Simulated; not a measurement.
MoSe$_{2}$

The calculation's input:

```
crystal:
  lattice:
    - [3.288, 0.0, 0.0]
    - [-1.644, 2.8474915276, 0.0]
    - [0.0, 0.0, 12.9]
  atoms:
    - { symbol: Mo, position: [0.6666666667, 0.3333333333, 0.75] }
    - { symbol: Mo, position: [0.3333333333, 0.6666666667, 0.25] }
    - { symbol: Se, position: [0.6666666667, 0.3333333333, 0.375] }
    - { symbol: Se, position: [0.3333333333, 0.6666666667, 0.875] }
    - { symbol: Se, position: [0.6666666667, 0.3333333333, 0.125] }
    - { symbol: Se, position: [0.3333333333, 0.6666666667, 0.625] }
hamiltonian:
  xc: lda
  pseudopotentials: { kind: paw }
kpoints:
  mp_grid: { grid: [9, 9, 2] }
  band_path:
    path:
      - [[0.0, 0.0, 0.0], [0.5, 0.0, 0.0], [0.3333333333, 0.3333333333, 0.0], [0.0, 0.0, 0.0], [0.0, 0.0, 0.5], [0.5, 0.0, 0.5], [0.3333333333, 0.3333333333, 0.5], [0.0, 0.0, 0.5]]
      - [[0.5, 0.0, 0.5], [0.5, 0.0, 0.0]]
      - [[0.3333333333, 0.3333333333, 0.0], [0.3333333333, 0.3333333333, 0.5]]
    npoints: 14
scf:
  occupations: { method: fermi_dirac, width: 0.05 }
  n_extra_bands: 15
output:
  forces: true
  stress: true
  eigenvalues: true
  fatbands: false
  write_density: true
  write_potential: true
  elf: true
  volumetric_format: npy
```

Launched as:

```sh
dft run input.yaml --threads 2 --pin off --max-ram 5632MiB --backend cpu --events-out ev --progress --plain --runs-dir out
```

Below, planes, directions and counts refer to the conventional cell (a = 3.29 Å, b = 3.29 Å, c = 12.90 Å, α = 90.00°, β = 90.00°, γ = 120.00°).

Space group P6₃/mmc; not relaxed (largest force 0.6 eV/Å).

Level of theory: Kohn-Sham DFT of a periodic cell, LDA, built-in PAW.

Q: What will maps of the valence pseudo-density and electron localisation function show?

A: Mo–Se (2.49 Å): ρ is about 0.56 e/Å³ halfway; the ELF is about 0.50 at the midpoint.

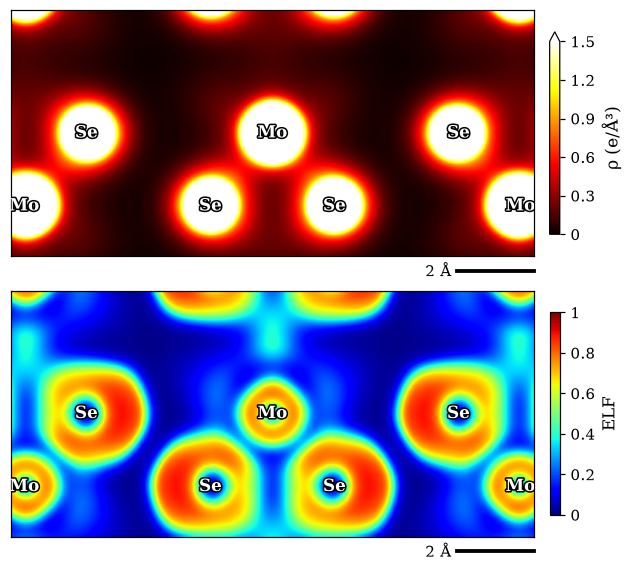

Computed valence pseudo-density and electron localisation function on the (110) plane of the conventional cell, in this order. 

In a PAW calculation such maps are meaningful between the atoms, not at the nuclei.

Timing: the LDA band structure behind this (6 atoms in its input) took 22 s (wall time) on 2 threads of Intel Xeon at 2.5 GHz (Skylake/Cascade Lake), with a peak memory of 0.75 GiB. The host was shared, so the time is rough. The program was a development build.
